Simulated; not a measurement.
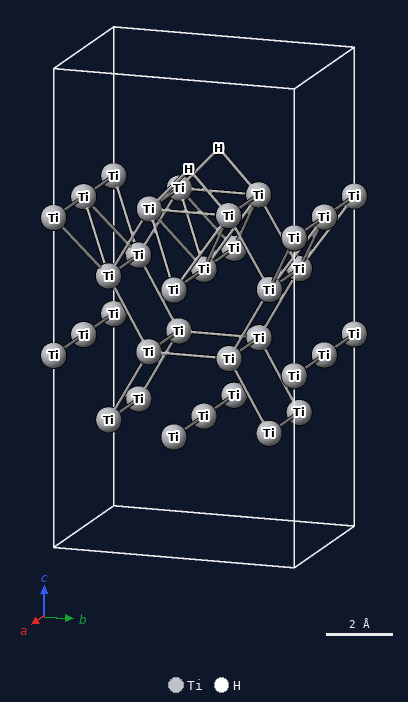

*The structure as given in the input (ball-and-stick view of the 2 × 1 repeat of the cell, with the vacuum cut short, seen slightly off an axis).*

**Single-point calculation of Ti12H (part 1 of 2)**

- system: Ti12H (slab, 13 atoms in the cell)
- method: DFT, PBEsol, plane waves, PAW, no spin polarisation

The structure derives from a Materials Project entry. Some settings of this run were made unusual or wrong on purpose.

What the program printed:
```
band count auto-derived: 320 (N_el = 145.0; filled up to band 73; 87 by the electrons, moments and atoms)
Engine: dft, x86_64-unknown-linux-gnu
Pseudopotentials: kind: paw
Pseudopotential: Ti, paw, valence charge 12, recommended cutoff 420 eV (normal), Ti.paw
Pseudopotential: H, paw, valence charge 1, recommended cutoff 420 eV (normal), H.paw
Functional definition: PBEsol
  exchange = pbesol_x
  correlation = pbesol_c
Crystal: 13 atoms, lattice volume = 564.132 Å³
Basis set: ecut = 420 eV, 11045 PW (Γ), exchange–correlation on 40×108×360 points (8 copies of the dense FFT grid, shifted against one another)
Bands: 320, of which v1, the nominal top of the filled ones, is band 73 counted from 1 (72 counted from 0)
Symmetry: 2 space group operations
Space group: Pm (ITA 6), of the structure as read, at distance tolerance 8.3e-5 Å
k-points: 18 of 40 (time reversal used)
Non-local potential: Ti, projectors of the file, l = 0: 3, l = 1: 2, l = 2: 3, l = 3: 1
Non-local potential: H, projectors of the file, l = 0: 2, l = 1: 1
PAW form: soft (Blöchl's): semilocal exchange-correlation on the pseudo side does not see the compensation charge
PAW frozen core: Ti, regenerated for the run's functional, and the local potential with it (the file was generated under x = pbe(κ = 0.804, μ = 0.2195149727645171), c = pbe(β = 0.06672455060314922))
PAW one-centre angular grid: Ti, 590 points (default); XC on 64 Gauss nodes
PAW one-centre angular grid: H, 110 points (default); XC on 64 Gauss nodes
Initial density: superposition of atomic densities (neutral atoms: chi_scale 0, normalization atom), corrected by the library's trained network
Initial wavefunctions: pseudopotential atomic-orbital guess
Functional: x = pbesol(κ = 0.804, μ = 0.12345679012345678), c = pbesol(β = 0.046)
SCF iter   1: F=—  HF=-29794.925941 eV  |F-HF|=—  |Δ(HF+E_count)|=         —  Δρ=3.58e-2  dr2=1.40e1  ethr=1.77e-3  p=-0.004 e·Å  D=-1.33e-3 V/Å  ΔV_dip=0.03 eV  dr2_dipole=1.85e-1  V_vac-E_F(+/−)=5.16/5.12 eV  ⟨swp⟩=10.9  Hψ=39710  notcnv=0
efield: sawtooth ramp at fractional position 0.9678 (placed from the atoms, in the widest stretch of the axis that holds none; the zero of the levels goes with the place), width 0.0400; the density the first Hamiltonian is built on has a dipole p = -0.004 e·Å; the dipole correction subtracts the counter field D = -1.33e-3 V/Å, which shifts the + side's vacuum level by +0.03 eV against the − side's; the planar-averaged density in the ramp window peaks in size at 2.9e-5 e/Å³
preconditioner: auto → LDOS  [metal: Δε(μ)=0.004 eV  Ē_g=17.823 eV  σ=2.000 eV  W_gap=0.00  n_scr=76 (ndim 8)  ℏωp=10.9 eV  f_vac=0.571  D(μ)=12.95/eV (n_scr^D=68)  β→1.0]
SCF iter   2: F=—  HF=-29792.887036 eV  |F-HF|=—  |Δ(HF+E_count)|=    2.04e0  Δρ=2.84e-2  dr2=3.90e0  ethr=1.77e-3  p=-0.017 e·Å  D=-5.41e-3 V/Å  ΔV_dip=0.14 eV  dr2_dipole=1.98e-2  V_vac-E_F(+/−)=7.07/6.93 eV  ⟨swp⟩=2.0  Hψ=9425  notcnv=0
SCF iter   3: F=—  HF=-29791.789273 eV  |F-HF|=—  |Δ(HF+E_count)|=    1.10e0  Δρ=5.81e-3  dr2=3.55e-1  ethr=1.77e-3  p=-0.039 e·Å  D=-1.27e-2 V/Å  ΔV_dip=0.33 eV  dr2_dipole=6.95e-3  V_vac-E_F(+/−)=7.96/7.64 eV  ⟨swp⟩=2.1  Hψ=8094  notcnv=0
SCF iter   4: F=—  HF=-29791.703693 eV  |F-HF|=—  |Δ(HF+E_count)|=   8.56e-2  Δρ=1.39e-3  dr2=2.63e-2  ethr=2.45e-4  p=-0.051 e·Å  D=-1.63e-2 V/Å  ΔV_dip=0.42 eV  dr2_dipole=4.29e-4  V_vac-E_F(+/−)=8.71/8.29 eV  ⟨swp⟩=2.8  Hψ=8959  notcnv=0
SCF iter   5: F=—  HF=-29791.695832 eV  |F-HF|=—  |Δ(HF+E_count)|=   7.86e-3  Δρ=4.82e-4  dr2=2.85e-3  ethr=1.81e-5  p=-0.057 e·Å  D=-1.83e-2 V/Å  ΔV_dip=0.47 eV  dr2_dipole=1.58e-4  V_vac-E_F(+/−)=9.00/8.53 eV  ⟨swp⟩=2.7  Hψ=9412  notcnv=0
SCF iter   6: F=—  HF=-29791.694915 eV  |F-HF|=—  |Δ(HF+E_count)|=   9.17e-4  Δρ=1.09e-4  dr2=7.68e-5  ethr=1.97e-6  p=-0.061 e·Å  D=-1.95e-2 V/Å  ΔV_dip=0.50 eV  dr2_dipole=7.60e-6  V_vac-E_F(+/−)=9.10/8.60 eV  ⟨swp⟩=3.1  Hψ=9403  notcnv=0
SCF iter   7: F=—  HF=-29791.694548 eV  |F-HF|=—  |Δ(HF+E_count)|=   3.67e-4  Δρ=4.28e-5  dr2=9.99e-6  ethr=5.30e-8  p=-0.063 e·Å  D=-2.01e-2 V/Å  ΔV_dip=0.52 eV  dr2_dipole=8.57e-7  V_vac-E_F(+/−)=9.12/8.61 eV  ⟨swp⟩=3.7  Hψ=11236  notcnv=0
SCF iter   8: F=—  HF=-29791.694545 eV  |F-HF|=—  |Δ(HF+E_count)|=   2.85e-6  Δρ=7.24e-6  dr2=3.37e-7  ethr=6.89e-9  p=-0.063 e·Å  D=-2.02e-2 V/Å  ΔV_dip=0.52 eV  dr2_dipole=2.83e-9  V_vac-E_F(+/−)=9.13/8.61 eV  ⟨swp⟩=3.1  Hψ=10465  notcnv=0
SCF iter   9: F=-29791.694540 eV  HF=-29791.694540 eV  |F-HF|=3.76e-8  |Δ(HF+E_count)|=   5.05e-6  Δρ=2.49e-6  dr2=5.35e-8  ethr=6.90e-11  p=-0.063 e·Å  D=-2.02e-2 V/Å  ΔV_dip=0.52 eV  dr2_dipole=3.21e-12  V_vac-E_F(+/−)=9.13/8.61 eV  ⟨swp⟩=17.9  Hψ=32846  notcnv=0
WARN: efield: at this solve's end the planar-averaged density reaches 5.35e-4 e/Å³ inside the ramp window [0.9290, 0.0466] (bound 1e-5 e/Å³); the window's nearer edge stands 7.30 Å from this solve's nearest atom along the axis. Its work functions, free energy, forces, stress, dipole, levels and responses can be off, and this figure does not tell by how much. The cell may have no vacuum along `efield.axis`. A short vacuum, a low `basis.ecutwfc` or `basis.ecutrho_ratio` and negative occupations (`scf.occupations.method`) can put density there. See the manual's quickstart, § The vacuum guard
SCF 1 converged in 9 iterations: F = -29791.694540 eV  dr2 = 5.35e-8
  greatest PAW one-centre occupation: 0.999 electrons in one spin orbital (limit 2), on the Ti atom at site 3 (counted from 0), in its partial waves of l = 0
```

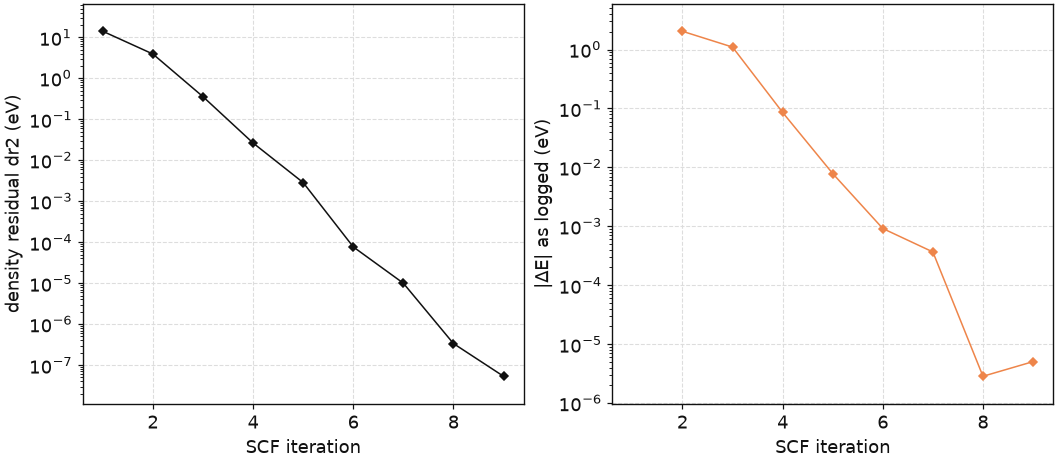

*Convergence of the self-consistent field: density residual dr2 and size of the energy change against the SCF iteration.*

The residual falls at every step.

```
SCF converged after 9 iterations
Free energy (F): -29791.694540 eV
Harris-Foulkes:  -29791.694540 eV  (|F-HF|=3.76e-8)
Internal energy: -29639.748924 eV  (E = F + TS)
E sigma→0 (E₀):  -29715.721732 eV
Entropy (-TS):   -151.945616 eV (-11688.124 meV/atom)
Fermi energy:    -0.026268 eV
Dipole field:    D = -0.020245 V/Å  (p = -0.063117 e·Å, saw-weighted, corrected)
Work function:   Φ+ = 9.1255 eV (in doubt: plateau slope 1.1e-1 eV/Å)   Φ− = 8.6070 eV (in doubt: plateau slope 1.3e-1 eV/Å)
Levels:          The Fermi level and band energies are counted from a zero that moves with the ramp; work functions are not
Vacuum region:   at the solve's end the planar-averaged density reaches 5.35e-4 e/Å³ inside the ramp window [0.9290, 0.0466] (bound 1e-5 e/Å³)
--- Per-component energies (eV) ---
  E_band       = -3582.195528
  E_kinetic    = 3358.872852
  E_local      = -169708.109127  (includes V_loc(G=0)·N_el)
  E_nonlocal   = 184.809971
  E_hartree    = 83069.407419
  E_xc         = -1158.431458
  E_vxc        = -1455.598577  (∫ρ·V_xc dr)
  E_paw        = -12306.520461  (= ΣΔE_a)
  E_vpaw       = -2099.033696  (= ΣTr[D̂ρ^β])
  E_aug_tail   = 0.000321  (compensation charges beyond the density's cutoff)
  E_efield     = 0.000639  (sawtooth field / dipole correction)
  E_vefield    = -1.904899  (∫n·V_field dr)
  E_ewald      = 66918.548308
  E_core_change = 1.672612  (= ΣΔE_core)
  E_smearing   = -151.945616  (= −TS)
  E_closure    = 0.000000  (closes the sum)
  Σ components = -29791.694540   (vs F -29791.694540, Δ=0.00e0)
--- Forces (eV/Å), atoms counted from 1 ---
  atom   1  Ti    -0.00000000    -0.00000951    -1.52865157
  atom   2  Ti    -0.00000000     0.36365659    -2.20470271
  atom   3  Ti    -0.00000000    -0.36365187    -2.20471867
  atom   4  Ti     0.00000000    -0.00133568     0.07309033
  atom   5  Ti     0.00000000    -0.07557957     0.32525557
  atom   6  Ti     0.00000000     0.07875001     0.32278751
  atom   7  Ti    -0.00000000    -0.00317822    -1.08277880
  atom   8  Ti    -0.00000000     0.38482104    -0.70374222
  atom   9  Ti    -0.00000000    -0.38335133    -0.71038175
  atom  10  Ti     0.00000000    -0.00034883     2.38578011
  atom  11  Ti     0.00000000     1.03825918     2.28756299
  atom  12  Ti     0.00000000    -1.03700074     2.28710326
  atom  13  H      0.00000000    -0.00103106     0.75841243
  max |Σ_I F_I| component: 5.02e-3 eV/Å
--- Band table (eV; the first three rows and the last of 18) ---
  k-point 0: bands = ["-55.1548", "-55.1215", "-55.0753", "-55.0548", "-55.0386", "-55.0163", "-54.9995", "-54.9568", "-54.9403", "-54.9330", ... 110 levels left out ..., "5.8581", "6.2488", "6.3523", "7.1014", "7.2111", "7.5956", "8.1663", "8.2599", "8.4382", "8.9595", "9.0555", "9.0593", "9.3006", "9.6259", "9.6755", "10.0437", "10.0849", "10.2555", "10.3583", "10.4014", "10.6728", "10.8377", "11.3480", "11.3638", "11.4861", "11.6002", "11.7147", "11.9050", "11.9825",
      "12.3164", "12.7432", "12.8791", "13.4603", "13.5226", "13.6793", "13.7029", "13.7956", "13.9713", "14.0667", "14.4433", "14.6441", "14.9059", "15.0659", "15.3148", "15.4460", "15.4738", "15.5503", "15.8817", "15.9399", "16.2853", "16.3391", "16.4607", "16.5405", "16.8083", "16.9316", "17.0231", "17.0299", "17.3290", "17.3945", "17.4061", "17.7813", "17.8817", "18.0043", "18.0252", "18.0473", "18.1488", "18.2646", "18.4064", "18.4445",
      "18.4841", "18.7325", "18.9640", "19.0493", "19.1425", "19.3568", "19.4249", "19.4708", "19.5378", "19.5396", "19.7399", "20.1703", "20.2034", "20.2560", "20.3446", "20.3500", "20.4157", "20.5597", "20.6300", "20.6317", "20.7414", "21.0737", "21.2536", "21.3023", "21.3491", "21.5029", "21.7756", "21.8108", "21.9505", "21.9809", "22.0574", "22.3463", "22.4206", "22.4399", "22.5734", "22.7001", "22.7762", "22.9527", "23.1519", "23.2577",
      "23.4854", "23.5268", "23.5764", "23.6832", "23.7162", "23.8089", "23.9753", "24.1307", "24.5175", "24.5603", "24.6410", "24.8679", "25.0866", "25.1770", "25.2562", "25.3427", "25.3627", "25.3869", "25.4908", "25.8344", "25.8744", "25.9689", "26.0381", "26.0454", "26.0632", "26.1812", "26.3430", "26.3784", "26.4868", "26.6224", "26.7426", "26.9068", "27.0070", "27.1691", "27.2639", "27.2639", "27.2854", "27.3729", "27.4065", "27.4300",
      "27.5363", "27.5368", "27.6402", "27.8400", "27.8937", "28.0409", "28.1406", "28.2108", "28.3187", "28.4192", "28.4350", "28.4883", "28.5542", "28.6006", "28.6439", "28.6506", "28.7253", "28.9030", "28.9052", "29.0419", "29.0984", "29.1630", "29.1646", "29.1851", "29.1906", "29.2336", "29.2486", "29.3565", "29.3660", "29.4478", "29.4487", "29.4835", "29.6343", "29.6603", "29.7220", "29.7786", "29.8572", "29.9454", "29.9822", "30.1494",
      "30.2360", "30.2609", "30.4304", "30.6037", "30.6079", "30.7218", "30.7316", "30.7845", "30.7981", "30.8971", "30.9298"]
```

Timing: the run behind this (13 atoms in its input) needed 4.5 min (wall time) on 2 threads of Intel Xeon at 2.7 GHz, with a peak memory of 3.7 GiB. Command: `dft run input.yaml --threads 2 --pin off --max-ram 5120MiB --backend cpu --events-out ev --progress --plain --runs-dir out`. The host was shared, so the time is rough. The program was a development build.
